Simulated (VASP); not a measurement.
# A series of single points on KI

System: KI (Fm-3m, 2 atoms in the cell).
Method: Kohn-Sham DFT of a periodic cell, PBE, VASP PAW PBE potentials, recommended, no spin polarisation (VASP 6.6.1).

The 7 runs differ only in the geometry, by an even scaling of the cell at fixed fractional positions. The structure derives from an entry of the Crystallography Open Database.

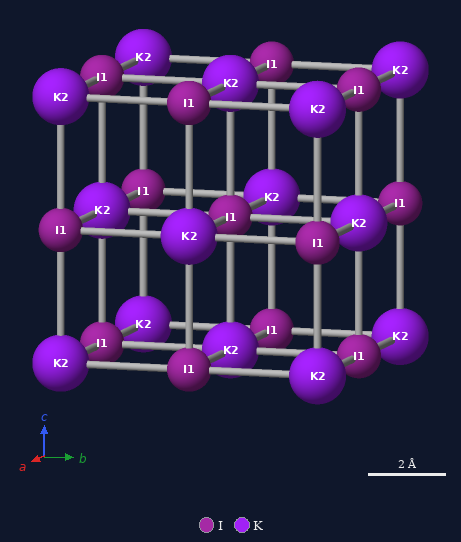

Figure 1. The structure of run 4 (ball-and-stick view of the cell 4 times as large as that of the calculation, set on its symmetry axes, seen slightly off an axis; atoms are numbered from 1 in the order of the input).

**INCAR of run 4**
```
PREC     = Accurate       # precision mode
ENCUT    = 520            # plane-wave cutoff, eV
EDIFF    = 1E-7           # SCF threshold, eV
ISMEAR   = -1             # smearing method
SIGMA    = 0.05           # smearing width, eV
LREAL    = F              # projectors in reciprocal space
LASPH    = T              # aspherical terms in the spheres
NELM     = 80             # most SCF steps
ALGO     = Normal         # electronic algorithm
ISIF     = 2              # what is computed and relaxed
LWAVE    = F              # write WAVECAR
LCHARG   = F              # write CHGCAR
GGA      = PE             # functional
NBANDS   = 15             # bands
```

**KPOINTS of run 4**
```
regular mesh
0
Gamma
  7 7 7
```

**POSCAR of run 4**
```
KI
1.0
    0.0000000000      3.5327750000      3.5327750000
    3.5327750000      0.0000000000      3.5327750000
    3.5327750000      3.5327750000      0.0000000000
I K
1 1
Direct
    0.5000000000      0.5000000000      0.5000000000
    0.0000000000      0.0000000000      0.0000000000
```

Command:
```bash
cat potpaw_PBE.64/I/POTCAR potpaw_PBE.64/K_sv/POTCAR > POTCAR
mpirun -np 1 vasp_std > vasp.out
```

Lattice vectors (Å) and fractional positions of run 4:
```
   0.000000    3.532775    3.532775
   3.532775    0.000000    3.532775
   3.532775    3.532775    0.000000
I   0.500000  0.500000  0.500000
K   0.000000  0.000000  0.000000
```

Run 6 has the same physical settings and fractional positions; its lattice vectors (Å) are:
```
   0.000000    3.579264    3.579264
   3.579264    0.000000    3.579264
   3.579264    3.579264    0.000000
```

**Results, with one run withheld**

| run | volume per atom (Å³) | free energy per atom, from the lowest run given (meV) | pressure (GPa) | gap on the mesh (eV) |
| --- | --- | --- | --- | --- |
| 1 | 41.445 | 22.15 | 1.57 | 4.11 |
| 2 | 42.327 | 14.42 | 1.22 | 4.06 |
| 3 | 43.209 | 8.54 | 0.90 | 4.01 |
| 4 | 44.091 | 4.33 | 0.61 | 3.96 |
| 5 | 44.973 | 1.60 | 0.36 | 3.92 |
| 6 | 45.854 | ? | ? | ? |
| 7 | 46.736 | 0.00 | −0.08 | 3.83 |

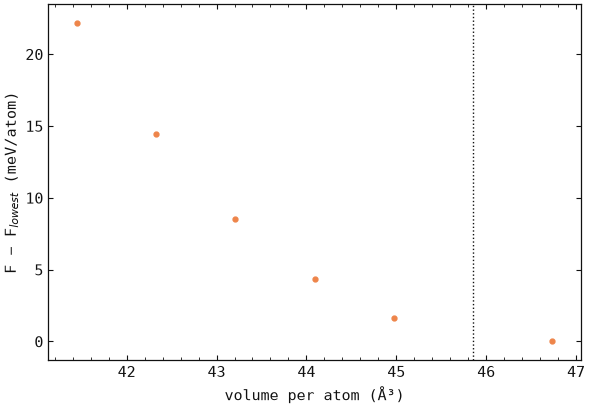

Figure 2. Free energy per atom of the runs given; the dotted line marks run 6.

Estimate the energy of run 6 from the others.

A cubic polynomial in V^(−2/3) (the Birch–Murnaghan form), fitted to the 6 runs given, misses them by under 0.01 meV per atom. With x = V^(−2/3) − 0.08055 Å⁻², it reads F = 5.8075 + 3734.8 x + 6.037e+05 x² + 2.8612e+06 x³ (meV per atom). At run 6 it gives 0.20 meV per atom, and the run itself gives 0.20. The slope of the fit gives a pressure −dF/dV of 0.14 GPa there, and the run prints 0.13 GPa. The fit has its minimum at 46.453 Å³ per atom, where V d²F/dV² gives 10.6 GPa: the bulk modulus at this level, since symmetry fixes the shape and the positions. The gap on the mesh goes, without turning, from 4.11 eV in run 1 to 3.83 eV in run 7; run 6 has 3.87 eV. These are gaps of this functional on this mesh, which can miss the band edges; they aren't the measured gap.

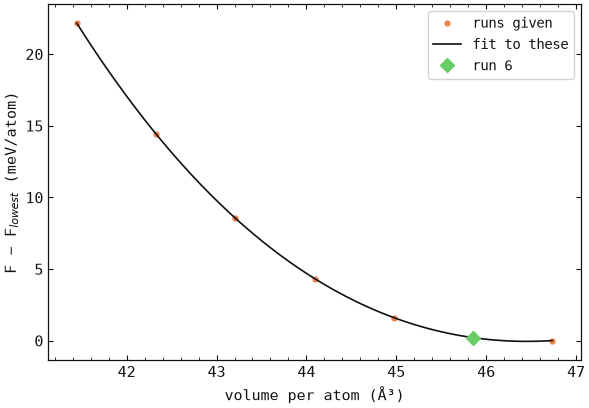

Figure 3. The fit and the withheld run.

**OSZICAR and lines of OUTCAR (run 6)**
```
N       E                     dE             d eps       ncg     rms          rms(c)
DAV:   1     0.867126005290E+02    0.86713E+02   -0.63648E+03   600   0.891E+02
DAV:   2    -0.179460820485E+00   -0.86892E+02   -0.81269E+02   754   0.208E+02
DAV:   3    -0.537311163286E+01   -0.51937E+01   -0.51716E+01   884   0.447E+01
DAV:   4    -0.565123248625E+01   -0.27812E+00   -0.27806E+00   977   0.889E+00
DAV:   5    -0.565253484209E+01   -0.13024E-02   -0.13023E-02   882   0.671E-01    0.284E+00
DAV:   6    -0.556338082546E+01    0.89154E-01   -0.10015E-01   754   0.177E+00    0.203E+00
DAV:   7    -0.555819385190E+01    0.51870E-02   -0.11577E-01   796   0.167E+00    0.783E-01
DAV:   8    -0.556400796366E+01   -0.58141E-02   -0.12169E-02   677   0.706E-01    0.129E-01
DAV:   9    -0.556450831325E+01   -0.50035E-03   -0.11027E-03   824   0.187E-01    0.773E-02
DAV:  10    -0.556460474470E+01   -0.96431E-04   -0.11989E-04   767   0.591E-02    0.222E-02
DAV:  11    -0.556465509682E+01   -0.50352E-04   -0.66519E-05   691   0.479E-02    0.187E-02
DAV:  12    -0.556465493053E+01    0.16630E-06   -0.26252E-06   852   0.125E-02    0.112E-02
DAV:  13    -0.556465513008E+01   -0.19956E-06   -0.81204E-07   712   0.484E-03    0.276E-03
DAV:  14    -0.556465531730E+01   -0.18722E-06   -0.29291E-07   789   0.265E-03    0.178E-03
DAV:  15    -0.556465528255E+01    0.34755E-07   -0.11691E-08   531   0.756E-04
   1 F= -.55646553E+01 E0= -.55646553E+01  d E =-.925181E-10
[... from OUTCAR:]
  free energy    TOTEN  =        -5.56465528 eV
  energy without entropy =       -5.56465528  energy(sigma->0) =       -5.56465528
 E-fermi :   0.4226     XC(G=0):  -7.0253     alpha+bet : -6.6070
  free  energy   TOTEN  =        -5.5646552825 eV
  energy  without entropy=       -5.5646552825  energy(sigma->0) =       -5.56465528
```

Wall-clock times with 2 atoms in the input: PBE single point, 36 s; PBE equation of state (6 runs), 33 to 44 s each. They ran on one MPI rank of Intel Xeon Platinum 8488C (Sapphire Rapids). Each time covers all that its run computed. The hosts were shared, so the times are rough.
